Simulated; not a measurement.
WS2 and related structures: several calculations on one system

## 1. Relaxation

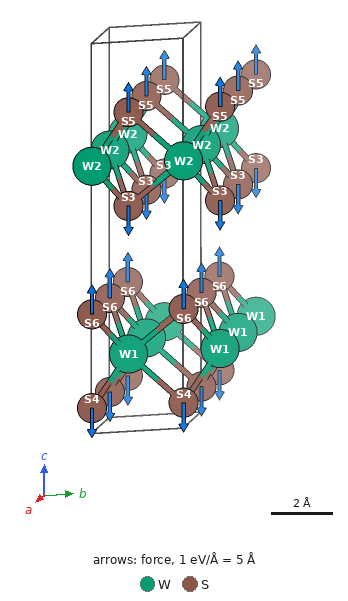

Starting geometry of a crystal of WS2 (set up in P6_3/mmc) with the computed forces as blue arrows. The picture is a ball-and-stick view of the cell of the calculation, repeated 3 × 2 × 1 with one cell outlined, seen slightly off an axis.

Computed with DFT PBE, scalar-relativistic, plane waves, PAW.

Input
```yaml
crystal:
  lattice:
    - [3.18422289, 0.0, 0.0]
    - [-1.59211145, 2.75761792, 0.0]
    - [0.0, 0.0, 12.97828236]
  atoms:
    - { symbol: W, position: [0.33333333, 0.66666667, 0.25] }
    - { symbol: W, position: [0.66666667, 0.33333333, 0.75] }
    - { symbol: S, position: [0.33333333, 0.66666667, 0.62980494] }
    - { symbol: S, position: [0.66666667, 0.33333333, 0.12980494] }
    - { symbol: S, position: [0.33333333, 0.66666667, 0.87019506] }
    - { symbol: S, position: [0.66666667, 0.33333333, 0.37019506] }
basis:
  ecutwfc: 420
kpoints:
  mp_grid: { grid: [12, 12, 2] }
hamiltonian:
  xc: pbe
scf:
  occupations: { method: gaussian, width: 0.02 }
output:
  forces: true
  stress: true
  eigenvalues: true
relax:
  adjacent_minimum: "off"
  f_tol: 0.005
  max_steps: 80
  cell: { stress_tol: 0.05 }
```

Command:
```bash
dft run input.yaml --threads 4 --pin off --max-ram 8192MiB --backend cpu --events-out ev --progress --plain --runs-dir out
```

**Is this structure relaxed? If not, where do the atoms go?**

It isn't relaxed: the largest force vector, on S atoms, is 0.20 eV/Å. Measured relative to the changing cell, the final displacements run against the starting forces (cosine between the two patterns −1.00). The largest moves relative to the cell, 0.22 Å, are those of S3, S4, S5 and S6. S3 goes along +c. W stays in place. The drawn cell changes as follows: a = b 3.184 → 3.188 Å (+0.1 %), c 12.978 → 14.871 Å (+14.6 %); the volume changes by +14.8 %. Among the contacts that change: W1–S4 2.411 → 2.420 Å. The space group stays P6_3/mmc (No. 194). Over 10 accepted moves (12 points after the start) the energy falls by 39.4 meV per cell of the calculation. Largest force component: 0.2 eV/Å at the start, under 0.0001 eV/Å at the end. Pressure: 1.76 GPa at the start and 0.00 GPa at the end. At 2 points the geometry stayed and the basis and grid were re-selected for the new cell (energy shift of 3.6 meV per cell of the calculation at most each time).

## 2. Relaxation

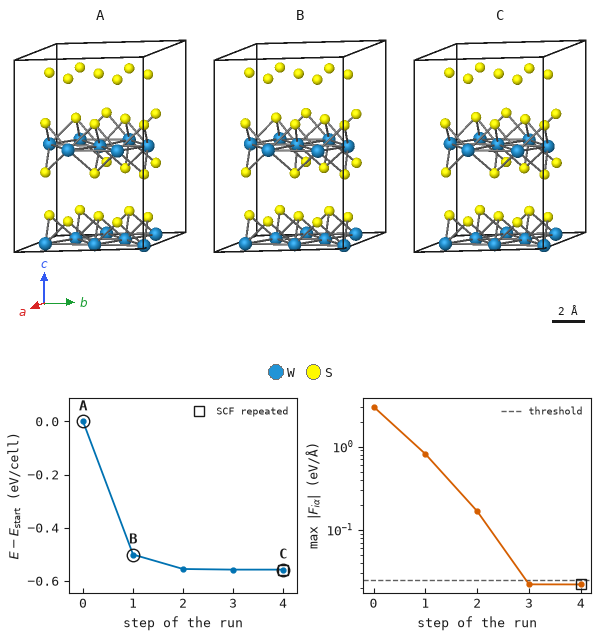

Frames of a relaxation of a defect cell of composition W₁₄S₂₇, marked on the history of the run. The picture is a ball-and-stick view of the cell of the calculation (origin shifted), seen slightly off an axis.

Case: S vacancy (site f), charge +0, atoms relaxed at the host's cell.

The calculation used DFT LDA, scalar-relativistic, plane waves, PAW. Settings: plane-wave cutoff 420 eV; k-point mesh 2 × 2 × 2; occupations gaussian; smearing width 0.01 eV; no spin polarisation; atoms relaxed in a fixed cell; force threshold 0.025 eV/Å; at most 45 steps.

Question: What happens along the run?

Answer: After 3 accepted moves (4 points after the start) the energy has fallen by 0.557 eV per cell of the calculation. Largest force component: 3 eV/Å at the start, 0.022 eV/Å at the end. 1 step only repeated the SCF at the same geometry. A W atom moves most: 0.17 Å roughly along [−1 −3 2]. Largest moves by element: W 0.17 Å, S 0.07 Å. The cell doesn't change. Near-neighbour distances that change, for instance: W–W 3.192 → 3.016 Å, W–W 3.163 → 3.016 Å, W–W 3.049 → 3.184 Å, S–W 2.258 → 2.386 Å. Bond angles that change, for instance: W–S–W 79.5° → 83.8°, W–S–W 79.9° → 83.9°, W–S–W 80.5° → 83.8°. Cost: 5.2 min on 4 threads of AMD EPYC (Zen 3), on a shared host, peak memory 3.5 GiB. Energy changes below include the shifts from bases selected anew. From step 0 to 1: a W atom moves most (0.19 Å), energy −0.501 eV per cell of the calculation. From step 1 to 4: an S atom moves most (0.04 Å), energy −56.7 meV per cell of the calculation.

Limits of the set-up: the periodic images lie only 8.3 Å apart, so the values are limited by the cell's size.

## 3. Defect

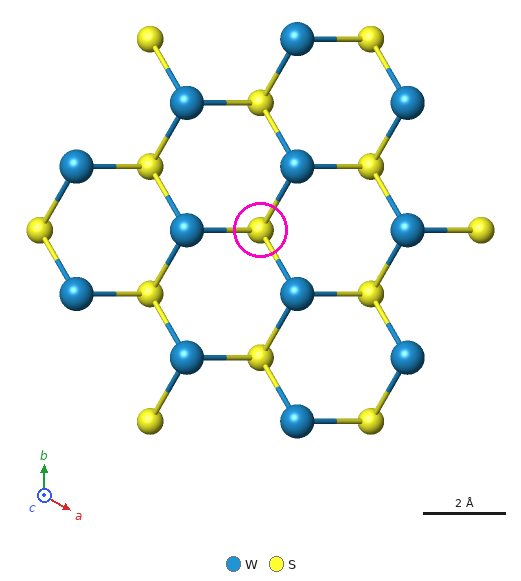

Perfect WS₂. The picture is a ball-and-stick view of the atoms within 6.0 Å of one point, in a slice 4.2 Å thick across the line of sight, seen along the c axis.

Computed with DFT LDA, scalar-relativistic, plane waves, PAW. Set-up: plane-wave cutoff 420 eV; k-point mesh 2 × 2 × 2; occupations gaussian; smearing width 0.01 eV; no spin polarisation. The cell is small and the k-mesh coarse, so the numbers are rough. The axes drawn are those of the host's conventional cell.

A sulfur atom is taken out (a vacancy) at the ringed place, in charge state 0. The supercell has 42 sites, and the atoms are relaxed at the host's cell.

**How do the neighbours respond?**

Around the empty S site the host had 3 W at 2.39 Å; after relaxation the nearest atoms are 3 W at 2.35 Å. Of the host's atoms, a sulfur atom moves furthest from its site, by 0.07 Å.

The relaxed defect, seen from the same direction:

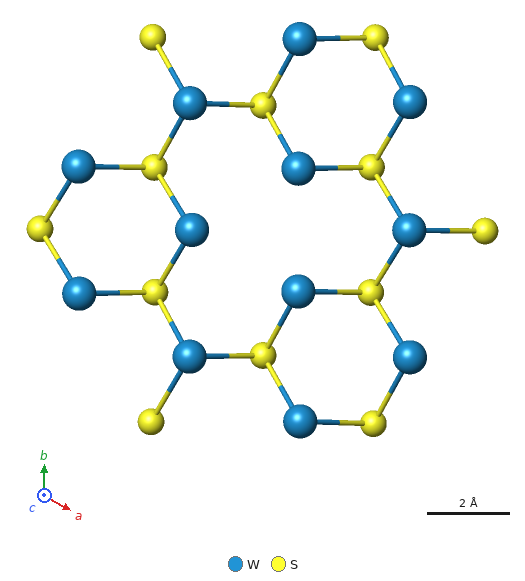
